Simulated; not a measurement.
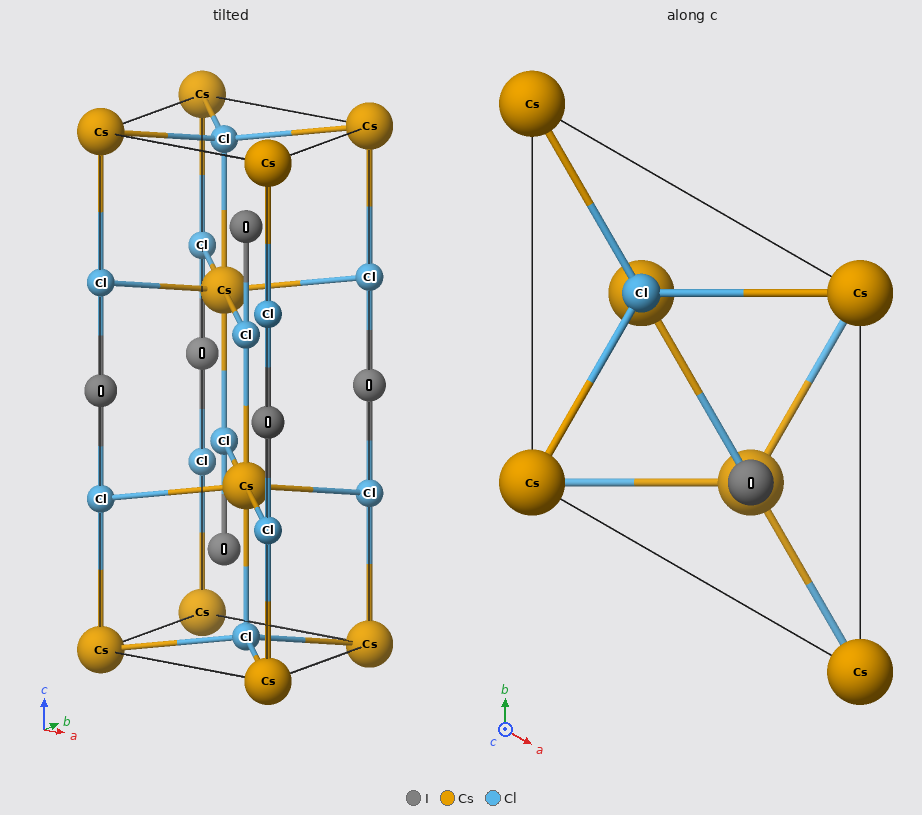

Crystal structure, ball-and-stick style, seen slightly off an axis and along the c axis. The wireframe shows the conventional unit cell. Cell: a = 6.30 Å, b = 6.30 Å, c = 12.17 Å, α = 90.00°, β = 90.00°, γ = 120.00°.

Note that this is a structure as deposited in the Crystallography Open Database, scaled to 98.9 % of the listed volume, and that it hasn't been relaxed. It went into a calculation with the program.

Describe the crystal.

The structure is one of CsICl2. It belongs to space group R-3m (No. 166) and has a rhombohedral (trigonal R) lattice. Cell content 3 Cs, 3 I, 6 Cl; Z = 3. The numbers of neighbours within bonding distance are Cs 8, I 2 and Cl 5.

The calculation used DFT, PAW plane waves, r2SCAN, with wavefunction cutoff 500 eV, k-points about 0.25 Å⁻¹ apart, Fermi-Dirac smearing of 0.051 eV, no spin polarisation.

Predict the gap.

A semiconductor at this level, with a gap of 2.66 eV on the k-mesh.

What charge does Bader's analysis assign to each element?

Cs +0.88 e; I +0.30 e; Cl -0.59 e.

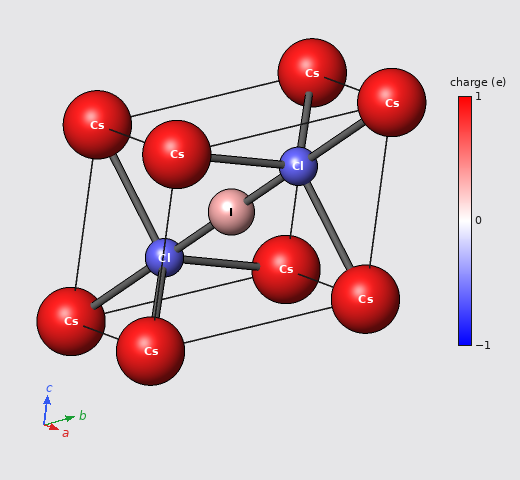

The atoms coloured by those charges. The run's cell of 4 atoms is drawn, so axes and origin can differ from the first picture.

Does the calculation find this structure at rest?

No. The largest force is 0.11 eV/Å, on Cl. The pressure is 0.8 GPa, so the cell would expand.

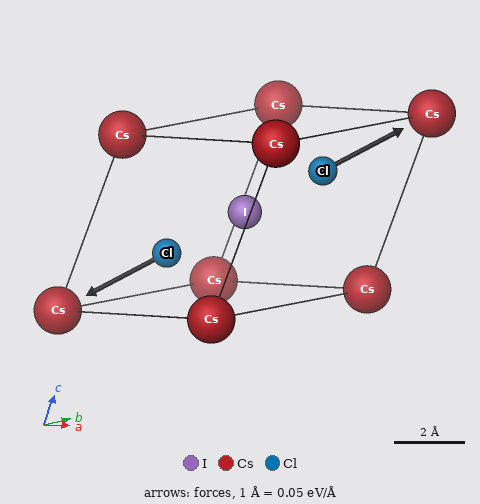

The forces as arrows. The run's cell of 4 atoms is drawn, so axes and origin can differ from the first picture.

Timing: the run behind this (4 atoms in its input) took 38 s of wall time on one thread (processor not recorded). The program was a development build.
